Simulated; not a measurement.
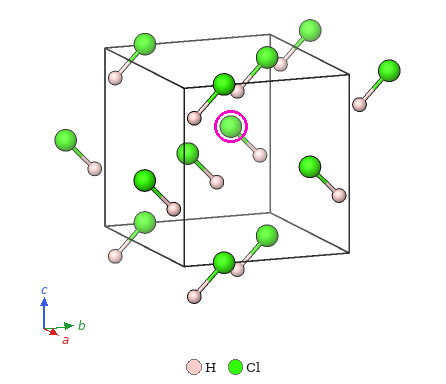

View slightly off an axis, drawn as a ball-and-stick model. Lines trace the edges of the drawn cell (a repeat of the simulation cell). Periodic images bonded to atoms of the box are shown as well.

The box has a = 6.051 Å, b = 5.092 Å, c = 5.208 Å, α = 90.00°, β = 90.00°, γ = 90.00°.

The bonds drawn are Cl–H up to 1.63 Å (cut-off distances).

The composition is HCl.

Question: Describe the environment of the H atoms.

Answer: One Cl at about 1.3 Å.

Question: What element is marked by the ring, and how is it coordinated?

Answer: It is a chlorine atom, bonded to one H at about 1.3 Å.

Question: What kind of network do the bonds form?

Answer: The bonds build separate HCl groups.

The initial geometry was a structure listed in the Materials Project. Earlier steps of the study may have refined or changed the cell and positions. The program was used for an electronic-structure calculation on it.

The PBE single point behind this (4 atoms in its input) needed 4.6 s of wall time on one thread (processor not recorded). Launch command: `dft run input.yaml --threads 1 --pin off --max-ram 1331MiB --backend cpu --events-out ev --progress --plain --runs-dir out`. The program was a development build.
